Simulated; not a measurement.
Run report: BaGe2S5, field-gradient calculation (part 1 of 3)

System: BaGe2S5 (Fd-3m, 32 atoms in the cell).
Method: DFT, PBE, plane waves, PAW, spin-polarised.

The structure derives from an entry of the Crystallography Open Database. Some settings of this run were made unusual or wrong on purpose. Figures and captions count atoms from 1; the log counts them from 0 in places.

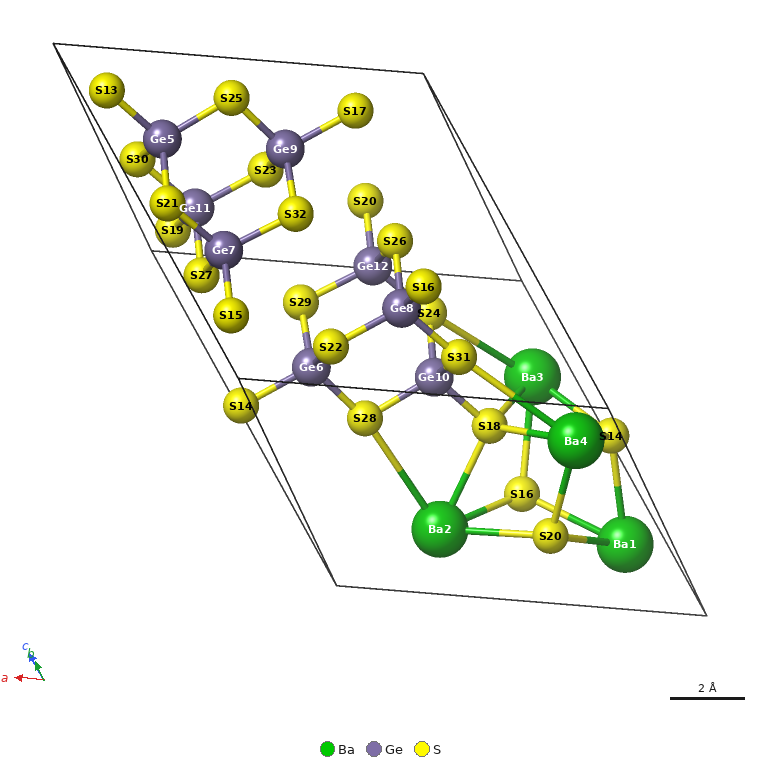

Figure 1. The structure as given in the input (ball-and-stick view of the cell of the calculation, seen at an oblique angle; atoms are numbered from 1 in the order of the input).

Input file
```yaml
crystal:
  lattice:
    - [0.0, 7.4495, 7.4495]
    - [7.4495, 0.0, 7.4495]
    - [7.4495, 7.4495, 0.0]
  atoms:
    - { symbol: Ba, position: [0.125, 0.125, 0.125] }
    - { symbol: Ba, position: [0.625, 0.125, 0.125] }
    - { symbol: Ba, position: [0.125, 0.125, 0.625] }
    - { symbol: Ba, position: [0.125, 0.625, 0.125] }
    - { symbol: Ge, position: [0.833, 0.833, 0.833] }
    - { symbol: Ge, position: [0.749, 0.417, 0.417] }
    - { symbol: Ge, position: [0.833, 0.833, 0.501] }
    - { symbol: Ge, position: [0.417, 0.749, 0.417] }
    - { symbol: Ge, position: [0.501, 0.833, 0.833] }
    - { symbol: Ge, position: [0.417, 0.417, 0.417] }
    - { symbol: Ge, position: [0.833, 0.501, 0.833] }
    - { symbol: Ge, position: [0.417, 0.417, 0.749] }
    - { symbol: S, position: [0.9179, 0.9179, 0.9179] }
    - { symbol: S, position: [0.0037, 0.3321, 0.3321] }
    - { symbol: S, position: [0.9179, 0.9179, 0.2463] }
    - { symbol: S, position: [0.3321, 0.0037, 0.3321] }
    - { symbol: S, position: [0.2463, 0.9179, 0.9179] }
    - { symbol: S, position: [0.3321, 0.3321, 0.3321] }
    - { symbol: S, position: [0.9179, 0.2463, 0.9179] }
    - { symbol: S, position: [0.3321, 0.3321, 0.0037] }
    - { symbol: S, position: [0.9231, 0.9231, 0.5769] }
    - { symbol: S, position: [0.6731, 0.6731, 0.3269] }
    - { symbol: S, position: [0.5769, 0.5769, 0.9231] }
    - { symbol: S, position: [0.3269, 0.3269, 0.6731] }
    - { symbol: S, position: [0.5769, 0.9231, 0.9231] }
    - { symbol: S, position: [0.3269, 0.6731, 0.6731] }
    - { symbol: S, position: [0.9231, 0.5769, 0.5769] }
    - { symbol: S, position: [0.6731, 0.3269, 0.3269] }
    - { symbol: S, position: [0.6731, 0.3269, 0.6731] }
    - { symbol: S, position: [0.9231, 0.5769, 0.9231] }
    - { symbol: S, position: [0.3269, 0.6731, 0.3269] }
    - { symbol: S, position: [0.5769, 0.9231, 0.5769] }
kpoints:
  mp_grid: { grid: [4, 4, 4] }
scf:
  occupations: { method: fermi_dirac, width: 0.02 }
  max_iter: 50
hamiltonian:
  xc: pbe
  pseudopotentials: { kind: paw }
output:
  forces: true
  stress: true
  populations: true
  efg:
    quadrupole_moments_barn: { Ba: 0.236, Ge: -0.196, S: -0.0694 }
    contact_densities: true
magnetization:
  spin_polarized: true
  initial_magnetization: 15
```

Command:
```bash
dft run input.yaml --threads 1 --pin off --max-ram 3072MiB --backend cpu --events-out ev --progress --plain --runs-dir out
```

What the program printed
```
Ba: output.efg is read without spin–orbit coupling, which moves field gradients at and beside such atoms by some per cent and up to a factor of two; PAW files take it under magnetization.noncollinear and magnetization.spin_orbit
Engine: dft, aarch64-unknown-linux-gnu
Pseudopotentials: kind: paw
Pseudopotential: Ba, paw, valence charge 10, recommended cutoff 420 eV (normal), Ba.paw
Pseudopotential: Ge, paw, valence charge 14, recommended cutoff 420 eV (normal), Ge.paw
Pseudopotential: S, paw, valence charge 6, recommended cutoff 420 eV (normal), S.paw
Functional definition: PBE
  parameter kappa = 0.804
  parameter beta = 0.06672455060314922
  exchange = pbe_x(kappa = kappa, mu = beta*pi^2/3)
  correlation = pbe_c(beta = beta)
Crystal: 32 atoms, lattice volume = 826.821 Å³
Basis set: ecut = 420 eV, 16265 PW (Γ), exchange–correlation on 144×144×144 points (8 copies of the dense FFT grid, shifted against one another)
Bands: 176, of which v1, the nominal top of the filled ones, is band 136 counted from 1 (135 counted from 0)
Symmetry: 48 space group operations
Space group: Fd-3m (ITA 227), of the structure as read, at distance tolerance 9.4e-5 Å
Magnetic group: BNS 227.128 (UNI 1630), of the structure as read, at distance tolerance 9.4e-5 Å
k-points: 8 of 64
Non-local potential: Ba, projectors of the file, l = 0: 3, l = 1: 2, l = 2: 2, l = 3: 2
Non-local potential: Ge, projectors of the file, l = 0: 2, l = 1: 2, l = 2: 3, l = 3: 1
Non-local potential: S, projectors of the file, l = 0: 2, l = 1: 2, l = 2: 2
PAW form: soft (Blöchl's): semilocal exchange-correlation on the pseudo side does not see the compensation charge
PAW one-centre angular grid: Ba, 194 points (default); XC on 64 Gauss nodes
PAW one-centre angular grid: Ge, 590 points (default); XC on 64 Gauss nodes
PAW one-centre angular grid: S, 110 points (default); XC on 64 Gauss nodes
Initial density: superposition of atomic densities (chi_scale 0.1, normalization cell, long waves kept (reshape's long-wave potential 0.37 eV rms))
Starting moments: Σ|m| = 15 μB on 32 of 32 sites
Initial wavefunctions: pseudopotential atomic-orbital guess
Functional: x = pbe(κ = 0.804, μ = 0.2195149727645171), c = pbe(β = 0.06672455060314922)
SCF iter   1: F=—  HF=-76235.437692 eV  |F-HF|=—  |Δ(HF+E_count)|=         —  Δρ=3.99e-2 (↑3.99e-2 ↓3.28e-2)  dr2=2.02e2  dr2_m=4.36e0  M=15.000 μB ∫|m|=15.009 μB  β_m=1.00  ethr=3.10e-3  ⟨swp⟩=10.9  Hψ=16303  notcnv=0  defer=159
preconditioner: auto → Kerker (q_TF=auto, 2.267 Å⁻¹)  [metal: Δε(μ)=0.014 eV  Ē_g=8.504 eV  σ=0.020 eV  W_gap=0.17  n_scr=168 (ndim 8)  ℏωp=16.3 eV  f_vac=0.006  D(μ)=38.94/eV (n_scr^D=330)]
spin=Collinear: Kerker preconditioning applied to the charge; magnetization (m = ρ↑ − ρ↓) channel mixes plain (no charge-response kernel on spin).
SCF iter   2: F=—  HF=-76236.918389 eV  |F-HF|=—  |Δ(HF+E_count)|=         —  Δρ=2.75e-2 (↑2.01e-2 ↓2.75e-2)  dr2=5.75e1  dr2_m=1.54e0  M=0.000 μB ∫|m|=1.870 μB  β_m=0.30  ethr=3.10e-3  ⟨swp⟩=3.9  Hψ=5708  notcnv=0  defer=384
Mixer restart at iter 2: flushing history
preconditioner: auto → Resta (q_TF=auto, 2.267 Å⁻¹)  ε∞=3.8  [insulator: Δε(μ)=0.810 eV  Ē_g=10.394 eV  σ=0.020 eV  W_gap=1.00  n_scr=168 (ndim 8)  ℏωp=17.5 eV  f_vac=0.004  D(μ)=0.00/eV (n_scr^D=0)  ε∞_Penn≈3.8]
spin=Collinear: Resta preconditioning applied to the charge; magnetization (m = ρ↑ − ρ↓) channel mixes plain (no charge-response kernel on spin).
SCF iter   3: F=—  HF=-76229.137983 eV  |F-HF|=—  |Δ(HF+E_count)|=    7.78e0  Δρ=1.88e-2 (↑1.34e-2 ↓1.88e-2)  dr2=2.02e1  dr2_m=7.97e-1  M=0.000 μB ∫|m|=1.392 μB  β_m=0.30  ethr=3.10e-3  ⟨swp⟩=3.7  Hψ=5395  notcnv=0  defer=468
SCF iter   4: F=—  HF=-76225.275246 eV  |F-HF|=—  |Δ(HF+E_count)|=    3.86e0  Δρ=1.04e-2 (↑8.64e-3 ↓1.04e-2)  dr2=1.65e0  dr2_m=4.16e-1  M=0.000 μB ∫|m|=1.049 μB  β_m=0.30  ethr=3.10e-3  ⟨swp⟩=6.1  Hψ=7370  notcnv=0  defer=492
SCF iter   5: F=—  HF=-76225.418578 eV  |F-HF|=—  |Δ(HF+E_count)|=   1.43e-1  Δρ=6.13e-3 (↑5.48e-3 ↓6.13e-3)  dr2=4.78e-1  dr2_m=2.22e-1  M=0.000 μB ∫|m|=0.769 μB  β_m=0.30  ethr=6.08e-4  ⟨swp⟩=3.7  Hψ=5296  notcnv=0  defer=489
SCF iter   6: F=—  HF=-76225.539543 eV  |F-HF|=—  |Δ(HF+E_count)|=   1.21e-1  Δρ=4.20e-3 (↑4.20e-3 ↓4.07e-3)  dr2=5.28e-2  dr2_m=1.19e-1  M=0.000 μB ∫|m|=0.581 μB  β_m=0.30  ethr=1.76e-4  ⟨swp⟩=6.2  Hψ=5237  notcnv=0  defer=489
SCF iter   7: F=—  HF=-76225.663310 eV  |F-HF|=—  |Δ(HF+E_count)|=   1.24e-1  Δρ=3.10e-3 (↑2.80e-3 ↓3.10e-3)  dr2=1.69e-2  dr2_m=6.34e-2  M=0.000 μB ∫|m|=0.443 μB  β_m=0.30  ethr=1.94e-5  ⟨swp⟩=4.6  Hψ=5405  notcnv=0  defer=485
SCF iter   8: F=—  HF=-76225.724645 eV  |F-HF|=—  |Δ(HF+E_count)|=   6.13e-2  Δρ=2.16e-3 (↑2.12e-3 ↓2.16e-3)  dr2=7.63e-3  dr2_m=3.43e-2  M=0.000 μB ∫|m|=0.338 μB  β_m=0.30  ethr=6.20e-6  ⟨swp⟩=3.7  Hψ=4941  notcnv=0  defer=485
SCF iter   9: F=—  HF=-76225.755095 eV  |F-HF|=—  |Δ(HF+E_count)|=   3.04e-2  Δρ=1.60e-3 (↑1.55e-3 ↓1.60e-3)  dr2=3.87e-4  dr2_m=1.86e-2  M=0.000 μB ∫|m|=0.258 μB  β_m=0.30  ethr=2.81e-6  ⟨swp⟩=3.0  Hψ=4629  notcnv=0  defer=485
SCF iter  10: F=—  HF=-76225.772379 eV  |F-HF|=—  |Δ(HF+E_count)|=   1.73e-2  Δρ=1.16e-3 (↑1.16e-3 ↓1.16e-3)  dr2=6.03e-5  dr2_m=1.02e-2  M=0.000 μB ∫|m|=0.197 μB  β_m=0.30  ethr=1.42e-7  ⟨swp⟩=3.1  Hψ=5053  notcnv=0  defer=485
Mixer restart at iter 10: flushing history
spin-set hold released at iteration 10 (site moments contracting): the magnetisation degrees of freedom join the quasi-Newton model from the next iteration; the mixer history was flushed
SCF iter  11: F=—  HF=-76225.781105 eV  |F-HF|=—  |Δ(HF+E_count)|=   8.73e-3  Δρ=8.63e-4 (↑8.63e-4 ↓8.62e-4)  dr2=2.86e-5  dr2_m=5.63e-3  M=0.000 μB ∫|m|=0.151 μB  β_m=0.65  ethr=2.22e-8  ⟨swp⟩=3.1  Hψ=5833  notcnv=0  defer=485
SCF iter  12: F=—  HF=-76225.791702 eV  |F-HF|=—  |Δ(HF+E_count)|=   1.06e-2  Δρ=6.51e-5 (↑6.43e-5 ↓6.51e-5)  dr2=6.50e-6  dr2_m=3.09e-5  M=0.000 μB ∫|m|=0.016 μB  β_m=0.77  ethr=1.05e-8  ⟨swp⟩=4.0  Hψ=7674  notcnv=0  defer=485
SCF iter  13: F=—  HF=-76225.791737 eV  |F-HF|=—  |Δ(HF+E_count)|=   3.48e-5  Δρ=2.05e-5 (↑2.05e-5 ↓1.98e-5)  dr2=4.94e-6  dr2_m=2.44e-6  M=0.000 μB ∫|m|=0.005 μB  β_m=0.74  ethr=2.39e-9  ⟨swp⟩=3.0  Hψ=5163  notcnv=0  defer=485
SCF iter  14: F=—  HF=-76225.791739 eV  |F-HF|=—  |Δ(HF+E_count)|=   2.14e-6  Δρ=4.57e-6 (↑4.22e-6 ↓4.57e-6)  dr2=2.23e-7  dr2_m=1.13e-7  M=0.000 μB ∫|m|=0.001 μB  β_m=0.74  ethr=1.82e-9  ⟨swp⟩=2.0  Hψ=4443  notcnv=0  defer=485
SCF iter  15: F=—  HF=-76225.791740 eV  |F-HF|=—  |Δ(HF+E_count)|=   3.27e-7  Δρ=1.25e-6 (↑1.25e-6 ↓1.15e-6)  dr2=3.98e-8  dr2_m=7.75e-9  M=0.000 μB ∫|m|=0.000 μB  β_m=0.87  ethr=3.68e-11  ⟨swp⟩=17.4  Hψ=20037  notcnv=0
SCF iter  16: F=-76225.791740 eV  HF=-76225.791740 eV  |F-HF|=2.91e-10  |Δ(HF+E_count)|=   7.90e-8  Δρ=3.06e-7 (↑3.06e-7 ↓2.95e-7)  dr2=7.83e-9  dr2_m=5.86e-11  M=0.000 μB ∫|m|=0.000 μB  ethr=1.46e-11  ⟨swp⟩=3.0  Hψ=6528  notcnv=0
SCF 1 converged in 16 iterations: F = -76225.791740 eV  dr2 = 7.83e-9
  greatest PAW one-centre occupation: 0.998 electrons in one spin orbital (limit 2), on the Ge atom at site 10 (counted from 0), in its partial waves of l = 2
```

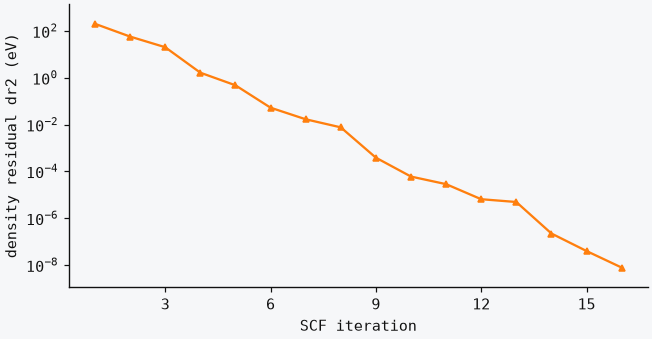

Figure 2. Convergence of the self-consistent field: density residual dr2 against the SCF iteration. The residual falls at every step.

```
WARN: the starting moments were not kept: the SCF closed with an absolute magnetisation of 1.8e-5 μB, where they sum to 15 μB in size (32 sites). That is at most 0.1 of that sum. Measured as dr2_m measures the in/out step, that magnetisation stands 4.8e-12 eV from none, at or under the dr2_threshold of 1.0e-7 eV: it is no larger than a step whose dr2_m would equal this threshold. The system may hold no moment; this SCF shows only that its start led to no more than that. To try another start: raise the starting moments (crystal.atoms[].spin, magnetization.per_species, magnetization.initial_magnetization, or on a non-collinear deck that types none of these the spinor_matrix: blocks that start its atoms; where the total moment is fixed, keep their sum and leave initial_magnetization as it is; typed ones take the place of any that the run laid by itself, positive ones on a crystal's lanthanoids without a Hubbard term where scf.initial_density.shell_occupations: [] is typed) or, if the notice of its spin-set hold's release reads "site moments contracting" or "site moments show no strong build", lengthen the hold (scf.mixing.spin_hold: { on: { confirm: 4 } }). Each may lead to a state that holds a moment. A second SCF, from the converged charge density, with the starting moments and any scf.initial_density.shell_occupations laid on it anew, would have followed, and was not run: the deck does not ask for one (magnetization.retry_lost_moments is false, the default). To let it run, set magnetization.retry_lost_moments: true and run the deck again, where that key's refused combinations let it; where memory then withholds it, that run's warning says so.
SCF converged after 16 iterations
Magnetization: 0.0000 μB (136.0000 up, 136.0000 down)
Absolute magnetization: 0.0000 μB (∫|ρ↑−ρ↓|, with the PAW one-centre terms)
Spin contamination: 0.0000 ħ² per cell (⟨S²⟩ above its minimum at these occupations)
Per-site moments (μB) at R_I (Å): [(2.921030479969222e-8, 1.3262943733670463), (2.9210305005060505e-8, 1.326294373367047), (2.9210305104899395e-8, 1.326294373367047), (2.9210304800897335e-8, 1.326294373367047), (-1.0742991244767449e-7, 0.9037522481497734), (-1.0742991277539706e-7, 0.9037522481497716), (-1.0742991241504338e-7, 0.9037522481497711), (-1.0742991237295655e-7, 0.9037522481497716), (-1.074299124356245e-7, 0.9037522481497711), (-1.0742991262407197e-7, 0.9037522481497716), (-1.074299125058671e-7, 0.9037522481497711), (-1.0742991268863853e-7, 0.9037522481497716), (1.8602775072051214e-7, 0.9037522481497734), (1.8602775039970063e-7, 0.9037522481497716), (1.8602775061467952e-7, 0.9037522481497711), (1.8602775050721357e-7, 0.9037522481497716), (1.860277506068066e-7, 0.9037522481497711), (1.8602775057716218e-7, 0.9037522481497716), (1.8602775056143524e-7, 0.9037522481497711), (1.8602775048737955e-7, 0.9037522481497716), (-2.4649016984339993e-7, 0.9094180387820421), (-2.4649016971056843e-7, 0.9094180387820427), (-2.4649016985289384e-7, 0.9094180387820422), (-2.464901697006769e-7, 0.9094180387820422), (-2.464901698358386e-7, 0.9094180387820421), (-2.4649016977201517e-7, 0.9094180387820427), (-2.464901699539857e-7, 0.9094180387820422), (-2.464901696930249e-7, 0.9094180387820422), (-2.464901698426501e-7, 0.9094180387820427), (-2.464901697209512e-7, 0.9094180387820421), (-2.4649016956793375e-7, 0.9094180387820422), (-2.464901698308511e-7, 0.9094180387820422)]
Free energy (F): -76225.791740 eV
Harris-Foulkes:  -76225.791740 eV  (|F-HF|=2.91e-10)
Internal energy: -76225.791740 eV  (E = F + TS)
E sigma→0 (E₀):  -76225.791740 eV
Fermi energy:    6.008588 eV
--- Per-component energies (eV) ---
  E_band       = -1901.597989
  E_kinetic    = 3710.069090
  E_local      = -29848.446991  (includes V_loc(G=0)·N_el)
  E_nonlocal   = 4169.997383
  E_hartree    = 12828.469068
  E_xc         = -3222.736238
  E_vxc        = -2812.581493  (∫ρ·V_xc dr)
  E_paw        = -49088.317002  (= ΣΔE_a)
  E_vpaw       = -2777.577086  (= ΣTr[D̂ρ^β])
  E_aug_tail   = 0.002716  (compensation charges beyond the density's cutoff)
  E_ewald      = -14774.829766
  E_smearing   = -0.000000  (= −TS)
  E_closure    = -0.000000  (closes the sum)
  Σ components = -76225.791740   (vs F -76225.791740, Δ=0.00e0)
--- Forces (eV/Å), atoms counted from 1 ---
  atom   1  Ba     0.00000000     0.00000000    -0.00000000
  atom   2  Ba     0.00000000     0.00000000     0.00000000
  atom   3  Ba     0.00000000    -0.00000000     0.00000000
  atom   4  Ba     0.00000000    -0.00000000     0.00000000
  atom   5  Ge     0.38789486     0.38789486     0.38789486
  atom   6  Ge    -0.38789486     0.38789486     0.38789486
  atom   7  Ge    -0.38789486    -0.38789486     0.38789486
  atom   8  Ge     0.38789486    -0.38789486     0.38789486
  atom   9  Ge     0.38789486    -0.38789486    -0.38789486
  atom  10  Ge    -0.38789486    -0.38789486    -0.38789486
  atom  11  Ge    -0.38789486     0.38789486    -0.38789486
  atom  12  Ge     0.38789486     0.38789486    -0.38789486
  atom  13  S     -0.22407695    -0.22407695    -0.22407695
  atom  14  S      0.22407695    -0.22407695    -0.22407695
  atom  15  S      0.22407695     0.22407695    -0.22407695
  atom  16  S     -0.22407695     0.22407695    -0.22407695
  atom  17  S     -0.22407695     0.22407695     0.22407695
  atom  18  S      0.22407695     0.22407695     0.22407695
  atom  19  S      0.22407695    -0.22407695     0.22407695
  atom  20  S     -0.22407695    -0.22407695     0.22407695
  atom  21  S     -0.00000000    -0.00000000     0.77570031
  atom  22  S     -0.00000000     0.00000000     0.77570031
  atom  23  S      0.00000000    -0.00000000    -0.77570031
  atom  24  S      0.00000000    -0.00000000    -0.77570031
  atom  25  S      0.77570031    -0.00000000     0.00000000
  atom  26  S      0.77570031    -0.00000000    -0.00000000
  atom  27  S     -0.77570031    -0.00000000     0.00000000
  atom  28  S     -0.77570031     0.00000000    -0.00000000
  atom  29  S      0.00000000     0.77570031     0.00000000
  atom  30  S      0.00000000     0.77570031    -0.00000000
  atom  31  S     -0.00000000    -0.77570031     0.00000000
  atom  32  S     -0.00000000    -0.77570031    -0.00000000
  max |Σ_I F_I| component: 8.88e-16 eV/Å
--- Stress (GPa, compression-positive) ---
        3.193138       0.000000       0.000000
        0.000000       3.193138       0.000000
       -0.000000      -0.000000       3.193138
  P = ⅓ Tr σ = 3.1931 GPa (31.931 kbar)
```

Cost: of two timed runs behind this (inputs of 32 atoms), the shorter took 1.9 min of wall time and the longer 5.9 min, on one thread of Arm Neoverse V2. The hosts were shared with other jobs. The program was a development build.
